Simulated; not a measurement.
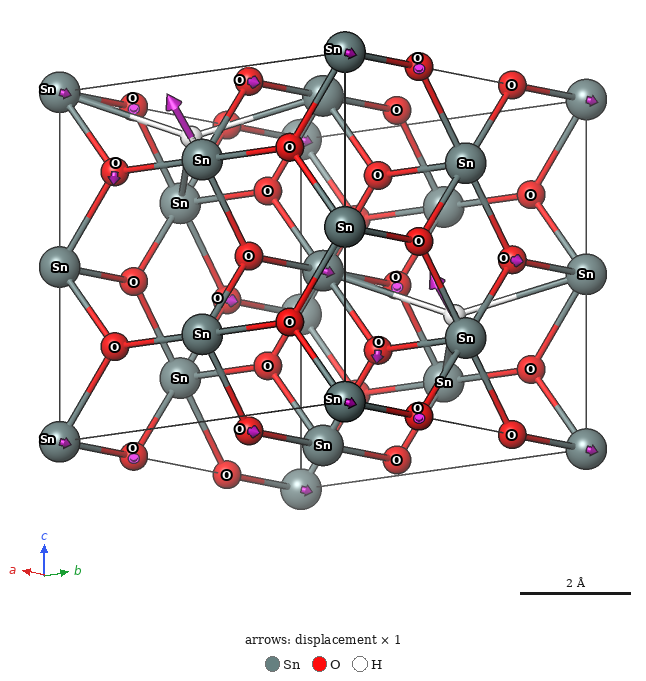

A relaxation of a defect cell of composition Sn4HO8 (cell charge −1). The starting structure is drawn; purple arrows show the displacements, at their true length.

The picture is a ball-and-stick view of the larger cell on standard axes (2 times the calculation's cell), seen from a free direction.

Case: H interstitial, charge -1, atoms relaxed.

Level of theory: DFT PBE, scalar-relativistic, plane waves, PAW.

The input:
```yaml
crystal:
  lattice:
    - [0.0, 4.8271903452, -3.2381522545]
    - [0.0, -4.8271903452, -3.2381522545]
    - [-4.8271903452, 0.0, 3.2381522545]
  atoms:
    - { symbol: Sn, position: [0.25, 0.75, 0.5] }
    - { symbol: Sn, position: [0.75, 0.25, 0.5] }
    - { symbol: Sn, position: [0.0, 0.0, 0.0] }
    - { symbol: Sn, position: [0.5, 0.5, 0.0] }
    - { symbol: O, position: [0.5565765234, 0.75, 0.8065765234] }
    - { symbol: O, position: [0.0565765234, 0.25, 0.8065765234] }
    - { symbol: O, position: [0.9434234766, 0.75, 0.1934234766] }
    - { symbol: O, position: [0.4434234766, 0.25, 0.1934234766] }
    - { symbol: O, position: [0.5, 0.1934234766, 0.6934234766] }
    - { symbol: O, position: [0.0, 0.6934234766, 0.6934234766] }
    - { symbol: O, position: [0.5, 0.8065765234, 0.3065765234] }
    - { symbol: O, position: [0.0, 0.3065765234, 0.3065765234] }
    - { symbol: H, position: [0.1278295346, 0.6283918509, 0.0024493322] }
total_charge: -1
basis:
  ecutwfc: 420
  xc_grid: 2
kpoints:
  mp_grid: { grid: [3, 3, 3], shift: [0.0, 0.0, 0.0] }
hamiltonian:
  xc: pbe
scf:
  occupations: { method: gaussian, width: 0.02 }
output:
  forces: true
  stress: false
  eigenvalues: true
  write_density: true
  write_potential: true
  elf: true
  volumetric_format: npy
relax:
  adjacent_minimum: "off"
  f_tol: 0.02
  max_steps: 60
```

Command:
```bash
dft run input.yaml --threads 4 --pin off --max-ram 10240MiB --backend cpu --events-out ev --progress --plain --runs-dir out
```

Q: Which element moves most?

A: Hydrogen: up to 0.99 Å, against 0.26 Å for oxygen.

Q: What happened in the run?

A: The energy falls by 1.004 eV per cell of the calculation in 15 accepted moves (16 points after the start). The largest force component goes from 0.45 to 0.01 eV/Å. 1 step only repeated the SCF at the same geometry. H13 moves most: 0.99 Å along [1 0 1]. By element the largest moves are H 0.99 Å, O 0.26 Å, Sn 0.23 Å. The cell stays as it was. Near-neighbour distances that change, for instance: Sn2–H13 2.561 → 3.431 Å, Sn3–H13 2.539 → 1.749 Å, Sn4–H13 2.544 → 2.917 Å, Sn3–O5 2.089 → 2.192 Å. Among the angles between lasting bonds that change: O8–Sn2–O11 90.0° → 104.9°, O5–Sn3–O8 180.0° → 165.3°, O7–Sn3–O8 101.6° → 116.0°. Cost: 110 s on 4 threads of Arm Neoverse V1 (shared host), peak memory 0.59 GiB.

Limits of the set-up: the periodic images lie only 5.8 Å apart, so the values are limited by the cell's size; the cell is charged, on a uniform background, and energies carry no finite-size correction.
